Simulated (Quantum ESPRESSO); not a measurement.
**C: single-point calculation (part 1 of 2)**

C (P6₃/mmc, 8 atoms in the cell), computed with Kohn-Sham DFT of a periodic cell, PBEsol, GBRV 1.5 PBEsol, no spin polarisation (Quantum ESPRESSO 7.5).

The structure derives from an entry of the Crystallography Open Database. The volume is scaled by 1.06.

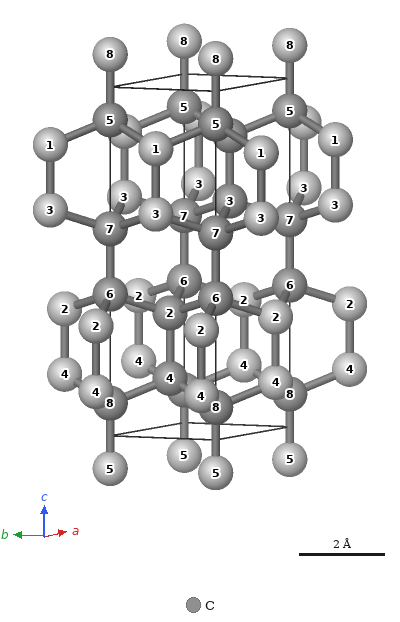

Fig. 1: The structure as given in the input (ball-and-stick view of the cell of the calculation, seen at an oblique angle; neighbours outside the cell are drawn fainter; atoms are numbered from 1 in the order of the input). Near neighbours in the crystal (not all of them lie inside the picture): C has 4 C at 1.57 Å.

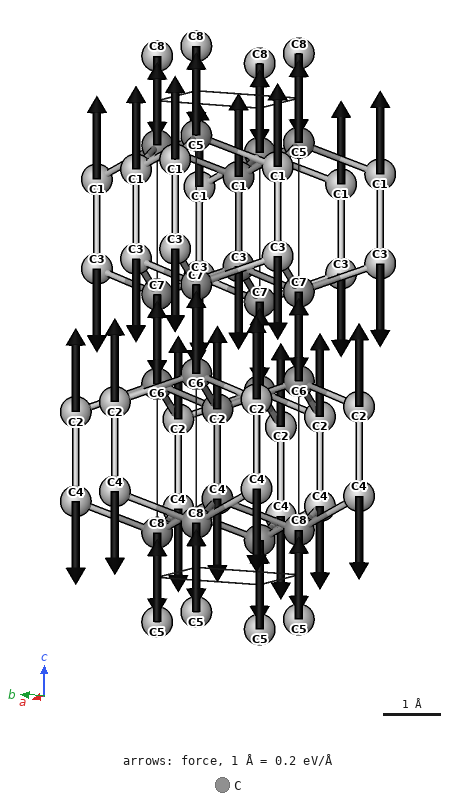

Fig. 2: Forces on the atoms as black arrows (ball-and-stick view of the cell of the calculation, seen at an oblique angle; neighbours outside the cell are drawn fainter; atoms are numbered from 1 in the order of the input). The largest act on C1, C2, C3, C4 (0.30 eV/Å); C5, C6, C7, C8 (0.29 eV/Å). The geometry is not a stationary point of this energy.

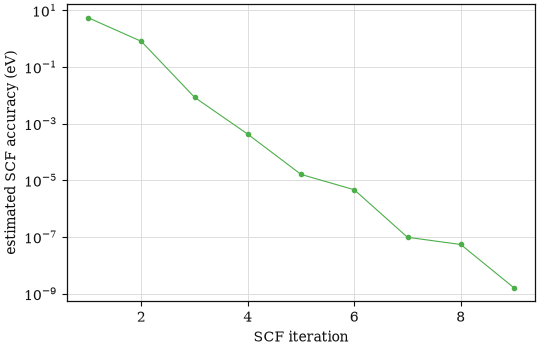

Fig. 3: Convergence of the self-consistent field: estimated SCF accuracy against the iteration. The field takes 9 iterations in all.

The input that produced these results follows, with the program's output.

## The input
```
&CONTROL
  calculation = 'scf'
  prefix = 'pwscf'
  outdir = './tmp'
  pseudo_dir = './pseudo'
  tprnfor = .true.
  tstress = .true.
  disk_io = 'nowf'
/
&SYSTEM
  ibrav = 0
  nat = 8
  ntyp = 1
  ecutwfc = 45
  ecutrho = 360
  nbnd = 24
  occupations = 'smearing'
  smearing = 'fd'
  degauss = 0.00367493
/
&ELECTRONS
  conv_thr = 1.6d-09
  electron_maxstep = 120
  mixing_beta = 0.5
/
ATOMIC_SPECIES
C     12.0110 c_pbesol_v1.2.uspp.F.UPF
CELL_PARAMETERS angstrom
   2.5715654994    0.0000000000    0.0000000000
  -1.2857827497    2.2270410500    0.0000000000
   0.0000000000    0.0000000000    8.3986527796
ATOMIC_POSITIONS crystal
C      0.6666666667    0.3333333333    0.8437500000
C      0.3333333333    0.6666666667    0.3437500000
C      0.6666666667    0.3333333333    0.6562500000
C      0.3333333333    0.6666666667    0.1562500000
C      0.0000000000    0.0000000000    0.9062500000
C      0.0000000000    0.0000000000    0.4062500000
C      0.0000000000    0.0000000000    0.5937500000
C      0.0000000000    0.0000000000    0.0937500000
K_POINTS automatic
12 12 4 0 0 0
```

Command:
```bash
OMP_NUM_THREADS=1 mpirun -n 2 pw.x -nk 2 -in pw.in > pw.out
```

## Output
```
This program is part of the open-source Quantum ESPRESSO suite
     for quantum simulation of materials; please cite
         "P. Giannozzi et al., J. Phys.:Condens. Matter 21 395502 (2009);
         "P. Giannozzi et al., J. Phys.:Condens. Matter 29 465901 (2017);
         "P. Giannozzi et al., J. Chem. Phys. 152 154105 (2020);
          URL
     in publications or presentations arising from this work. More details at

     Message from routine setup:
     using ibrav=0 with symmetry is DISCOURAGED, use correct ibrav instead

     K-points division:     npool     =       2
     Subspace diagonalization in iterative solution of the eigenvalue problem:
     a serial algorithm will be used

     G-vector sticks info
     --------------------
     sticks:   dense  smooth     PW     G-vecs:    dense   smooth      PW
     Sum         583     295     91                37553    13285    2385

     Using Slab Decomposition

     bravais-lattice index     =            0
     lattice parameter (alat)  =       4.8596  a.u.
     unit-cell volume          =     324.5877 (a.u.)^3
     number of atoms/cell      =            8
     number of atomic types    =            1
     number of electrons       =        32.00
     number of Kohn-Sham states=           24
     kinetic-energy cutoff     =      45.0000  Ry
     charge density cutoff     =     360.0000  Ry
     scf convergence threshold =      1.6E-09
     mixing beta               =       0.5000
     number of iterations used =            8  plain     mixing
     Exchange-correlation= SLA  PW   PSX  PSC
                           (   1   4  10   8   0   0   0)

     celldm(1)=   4.859555  celldm(2)=   0.000000  celldm(3)=   0.000000
     celldm(4)=   0.000000  celldm(5)=   0.000000  celldm(6)=   0.000000

     crystal axes: (cart. coord. in units of alat)
               a(1) = (   1.000000   0.000000   0.000000 )
               a(2) = (  -0.500000   0.866025   0.000000 )
               a(3) = (   0.000000   0.000000   3.265969 )

     reciprocal axes: (cart. coord. in units 2 pi/alat)
               b(1) = (  1.000000  0.577350 -0.000000 )
               b(2) = (  0.000000  1.154701  0.000000 )
               b(3) = (  0.000000 -0.000000  0.306188 )

     PseudoPot. # 1 for C  read from file:
     c_pbesol_v1.2.uspp.F.UPF
     Pseudo is Ultrasoft + core correction, Zval =  4.0
     Generated by new atomic code, or converted to UPF format
     Using radial grid of  721 points,  4 beta functions with:
                l(1) =   0
                l(2) =   0
                l(3) =   1
                l(4) =   1
     Q(r) pseudized with  8 coefficients,  rinner =    1.100   1.100   1.100

     atomic species   valence    mass     pseudopotential
     C                 4.00    12.01100     C ( 1.00)

     24 Sym. Ops., with inversion, found (12 have fractional translation)

   Cartesian axes

     site n.     atom                  positions (alat units)
         1        C      tau(   1) = (   0.5000000   0.2886751   2.7556612  )
         2        C      tau(   2) = (  -0.0000000   0.5773503   1.1226768  )
         3        C      tau(   3) = (   0.5000000   0.2886751   2.1432920  )
         4        C      tau(   4) = (  -0.0000000   0.5773503   0.5103076  )
         5        C      tau(   5) = (   0.0000000   0.0000000   2.9597843  )
         6        C      tau(   6) = (   0.0000000   0.0000000   1.3267998  )
         7        C      tau(   7) = (   0.0000000   0.0000000   1.9391690  )
         8        C      tau(   8) = (   0.0000000   0.0000000   0.3061846  )

     number of k points=    57  Fermi-Dirac smearing, width (Ry)=  0.0037
                       cart. coord. in units 2pi/alat
        k(    1) = (   0.0000000   0.0000000   0.0000000), wk =   0.0034722
        k(    2) = (   0.0000000   0.0000000   0.0765470), wk =   0.0069444
        k(    3) = (   0.0000000   0.0000000  -0.1530939), wk =   0.0034722
        k(    4) = (   0.0000000   0.0962250   0.0000000), wk =   0.0208333
        k(    5) = (   0.0000000   0.0962250   0.0765470), wk =   0.0416667
        k(    6) = (   0.0000000   0.0962250  -0.1530939), wk =   0.0208333
        k(    7) = (   0.0000000   0.1924501   0.0000000), wk =   0.0208333
        k(    8) = (   0.0000000   0.1924501   0.0765470), wk =   0.0416667
        k(    9) = (   0.0000000   0.1924501  -0.1530939), wk =   0.0208333
        k(   10) = (   0.0000000   0.2886751   0.0000000), wk =   0.0208333
        k(   11) = (   0.0000000   0.2886751   0.0765470), wk =   0.0416667
        k(   12) = (   0.0000000   0.2886751  -0.1530939), wk =   0.0208333
        k(   13) = (   0.0000000   0.3849002   0.0000000), wk =   0.0208333
        k(   14) = (   0.0000000   0.3849002   0.0765470), wk =   0.0416667
        k(   15) = (   0.0000000   0.3849002  -0.1530939), wk =   0.0208333
        k(   16) = (   0.0000000   0.4811252   0.0000000), wk =   0.0208333
        k(   17) = (   0.0000000   0.4811252   0.0765470), wk =   0.0416667
        k(   18) = (   0.0000000   0.4811252  -0.1530939), wk =   0.0208333
        k(   19) = (   0.0000000  -0.5773503   0.0000000), wk =   0.0104167
        k(   20) = (   0.0000000  -0.5773503   0.0765470), wk =   0.0208333
        k(   21) = (   0.0000000  -0.5773503  -0.1530939), wk =   0.0104167
        k(   22) = (   0.0833333   0.1443376   0.0000000), wk =   0.0208333
        k(   23) = (   0.0833333   0.1443376   0.0765470), wk =   0.0416667
        k(   24) = (   0.0833333   0.1443376  -0.1530939), wk =   0.0208333
        k(   25) = (   0.0833333   0.2405626   0.0000000), wk =   0.0416667
        k(   26) = (   0.0833333   0.2405626   0.0765470), wk =   0.0833333
        k(   27) = (   0.0833333   0.2405626  -0.1530939), wk =   0.0416667
        k(   28) = (   0.0833333   0.3367877   0.0000000), wk =   0.0416667
        k(   29) = (   0.0833333   0.3367877   0.0765470), wk =   0.0833333
        k(   30) = (   0.0833333   0.3367877  -0.1530939), wk =   0.0416667
        k(   31) = (   0.0833333   0.4330127   0.0000000), wk =   0.0416667
        k(   32) = (   0.0833333   0.4330127   0.0765470), wk =   0.0833333
        k(   33) = (   0.0833333   0.4330127  -0.1530939), wk =   0.0416667
        k(   34) = (   0.0833333   0.5292377   0.0000000), wk =   0.0416667
        k(   35) = (   0.0833333   0.5292377   0.0765470), wk =   0.0833333
        k(   36) = (   0.0833333   0.5292377  -0.1530939), wk =   0.0416667
        k(   37) = (   0.1666667   0.2886751   0.0000000), wk =   0.0208333
        k(   38) = (   0.1666667   0.2886751   0.0765470), wk =   0.0416667
        k(   39) = (   0.1666667   0.2886751  -0.1530939), wk =   0.0208333
        k(   40) = (   0.1666667   0.3849002   0.0000000), wk =   0.0416667
        k(   41) = (   0.1666667   0.3849002   0.0765470), wk =   0.0833333
        k(   42) = (   0.1666667   0.3849002  -0.1530939), wk =   0.0416667
        k(   43) = (   0.1666667   0.4811252   0.0000000), wk =   0.0416667
        k(   44) = (   0.1666667   0.4811252   0.0765470), wk =   0.0833333
        k(   45) = (   0.1666667   0.4811252  -0.1530939), wk =   0.0416667
        k(   46) = (   0.1666667   0.5773503   0.0000000), wk =   0.0208333
        k(   47) = (   0.1666667   0.5773503   0.0765470), wk =   0.0416667
        k(   48) = (   0.1666667   0.5773503  -0.1530939), wk =   0.0208333
        k(   49) = (   0.2500000   0.4330127   0.0000000), wk =   0.0208333
        k(   50) = (   0.2500000   0.4330127   0.0765470), wk =   0.0416667
        k(   51) = (   0.2500000   0.4330127  -0.1530939), wk =   0.0208333
        k(   52) = (   0.2500000   0.5292377   0.0000000), wk =   0.0416667
        k(   53) = (   0.2500000   0.5292377   0.0765470), wk =   0.0833333
        k(   54) = (   0.2500000   0.5292377  -0.1530939), wk =   0.0416667
        k(   55) = (   0.3333333   0.5773503   0.0000000), wk =   0.0069444
        k(   56) = (   0.3333333   0.5773503   0.0765470), wk =   0.0138889
        k(   57) = (   0.3333333   0.5773503  -0.1530939), wk =   0.0069444

     Dense  grid:    37553 G-vectors     FFT dimensions: (  30,  30,  96)

     Smooth grid:    13285 G-vectors     FFT dimensions: (  24,  24,  72)

     Initial potential from superposition of free atoms

     starting charge      31.9997, renormalised to      32.0000
     Starting wfcs are   32 randomized atomic wfcs

     Self-consistent Calculation

     iteration #  1     ecut=    45.00 Ry     beta= 0.50
     Davidson diagonalization with overlap
     ethr =  1.00E-02,  avg # of iterations =  2.6

     total energy              =     -91.76848996 Ry
     estimated scf accuracy    <       0.39813152 Ry

     iteration #  2     ecut=    45.00 Ry     beta= 0.50
     Davidson diagonalization with overlap
     ethr =  1.24E-03,  avg # of iterations =  1.2

     total energy              =     -91.75820154 Ry
     estimated scf accuracy    <       0.05770254 Ry

     iteration #  3     ecut=    45.00 Ry     beta= 0.50
     Davidson diagonalization with overlap
     ethr =  1.80E-04,  avg # of iterations =  4.4

     total energy              =     -91.76377585 Ry
     estimated scf accuracy    <       0.00061850 Ry

     iteration #  4     ecut=    45.00 Ry     beta= 0.50
     Davidson diagonalization with overlap
     c_bands:  2 eigenvalues not converged
     ethr =  1.93E-06,  avg # of iterations =  8.0

     total energy              =     -91.76391917 Ry
     estimated scf accuracy    <       0.00003067 Ry

     iteration #  5     ecut=    45.00 Ry     beta= 0.50
     Davidson diagonalization with overlap
     ethr =  9.58E-08,  avg # of iterations =  2.0

     total energy              =     -91.76392388 Ry
     estimated scf accuracy    <       0.00000117 Ry

     iteration #  6     ecut=    45.00 Ry     beta= 0.50
     Davidson diagonalization with overlap
     ethr =  3.65E-09,  avg # of iterations =  2.2

     total energy              =     -91.76392418 Ry
     estimated scf accuracy    <       0.00000034 Ry

     iteration #  7     ecut=    45.00 Ry     beta= 0.50
     Davidson diagonalization with overlap
     ethr =  1.07E-09,  avg # of iterations =  1.7

     total energy              =     -91.76392421 Ry
     estimated scf accuracy    <          7.1E-09 Ry

     iteration #  8     ecut=    45.00 Ry     beta= 0.50
     Davidson diagonalization with overlap
     ethr =  2.22E-11,  avg # of iterations =  2.5

     total energy              =     -91.76392421 Ry
     estimated scf accuracy    <          4.0E-09 Ry

     iteration #  9     ecut=    45.00 Ry     beta= 0.50
     Davidson diagonalization with overlap
     ethr =  1.25E-11,  avg # of iterations =  1.5

     End of self-consistent calculation

          k = 0.0000 0.0000 0.0000 (  1653 PWs)   bands (ev):

    -8.4533  -6.8230  -6.7754  -2.9184  -0.5463   5.9411   6.0120   9.5451
     9.5451  10.5669  10.5669  10.7781  10.7781  12.2190  12.4295  12.4295
    17.4302  17.4302  17.9208  19.1669  19.1670  19.2929  20.0404  20.0440

          k = 0.0000 0.0000 0.0765 (  1630 PWs)   bands (ev):

    -8.3489  -7.5186  -5.8884  -3.6474   0.3558   3.9458   8.0339   9.6197
     9.6197  10.1907  10.1907  11.2323  11.2323  11.5543  12.2449  12.2449
    17.6465  17.6465  18.2418  18.8018  18.8018  19.1799  19.9420  20.0677

          k = 0.0000 0.0000-0.1531 (  1666 PWs)   bands (ev):

    -8.0366  -8.0366  -4.8102  -4.8102   2.0322   2.0322   9.8393   9.8393
     9.8393   9.8393   9.9816   9.9816  11.7888  11.7888  11.7888  11.7888
    18.1795  18.1795  18.1795  18.1795  18.8058  18.8058  19.9913  19.9913

          k = 0.0000 0.0962 0.0000 (  1639 PWs)   bands (ev):

    -8.2891  -6.6621  -6.6136  -2.7712  -0.3975   6.0157   6.0872   8.7092
     9.1929   9.7970  10.0085  10.2956  10.4535  11.7412  11.9572  12.1751
    17.5240  17.8081  18.1983  19.0672  19.6956  19.8077  19.8681  20.4183

          k = 0.0000 0.0962 0.0765 (  1639 PWs)   bands (ev):

    -8.1849  -7.3559  -5.7291  -3.4955   0.4973   4.0539   8.0493   8.7908
     9.2716   9.3913   9.8754  10.4958  10.9517  11.3125  11.6263  11.9902
    17.6102  18.0263  18.4263  18.8605  19.2508  19.5909  20.1681  20.5146

          k = 0.0000 0.0962-0.1531 (  1644 PWs)   bands (ev):

    -7.8730  -7.8730  -4.6539  -4.6539   2.1605   2.1605   9.0158   9.0158
     9.5036   9.5036   9.9027   9.9027  11.1106  11.1106  11.5272  11.5272
    18.0232  18.0232  18.5770  18.5770  19.2360  19.2360  20.3835  20.3835

          k = 0.0000 0.1925 0.0000 (  1645 PWs)   bands (ev):

    -7.7984  -6.1818  -6.1305  -2.3316   0.0348   6.1335   6.2136   6.8247
     8.0320   8.3053   8.4087   9.6274   9.7134  10.1300  11.2844  11.5440
    17.3868  18.4945  18.6926  18.7383  19.6666  20.9507  20.9669  21.0254

          k = 0.0000 0.1925 0.0765 (  1648 PWs)   bands (ev):

    -7.6947  -6.8701  -5.2537  -3.0430   0.9068   4.3380   6.8484   7.5464
     7.9070   8.4931   8.9845   9.1425   9.8547  10.2775  10.9966  11.3575
    17.3640  18.0650  18.9271  19.2085  19.6750  20.3294  20.8299  20.9818

          k = 0.0000 0.1925-0.1531 (  1636 PWs)   bands (ev):

    -7.3844  -7.3844  -4.1878  -4.1878   2.5235   2.5235   7.1172   7.1172
     8.7424   8.7424   9.0694   9.0694  10.1219  10.1219  10.8818  10.8818
    17.5817  17.5817  19.5373  19.5373  19.6077  19.6077  20.8053  20.8053

          k = 0.0000 0.2887 0.0000 (  1643 PWs)   bands (ev):

    -6.9882  -5.3916  -5.3338  -1.6080   0.6791   4.4577   5.3897   5.5249
     6.8690   7.3125   7.5722   8.1697   8.8622   8.9093  10.3414  10.8123
    17.0198  18.2804  18.4257  19.5808  19.8849  20.9211  21.1276  22.4235

          k = 0.0000 0.2887 0.0765 (  1650 PWs)   bands (ev):

    -6.8854  -6.0687  -4.4719  -2.3013   1.5002   4.3058   4.7067   5.7265
     6.3206   7.6603   7.8347   8.3377   8.5897   9.5142  10.2547  10.6236
    17.0055  17.6807  18.9632  19.7366  19.8499  20.7399  21.5218  21.6243

          k = 0.0000 0.2887-0.1531 (  1656 PWs)   bands (ev):
```

The PBEsol single point behind this (8 atoms in its input) needed 17 s (wall time) on 2 MPI ranks of Arm Neoverse V2. The host was shared with other jobs, which can slow a run.
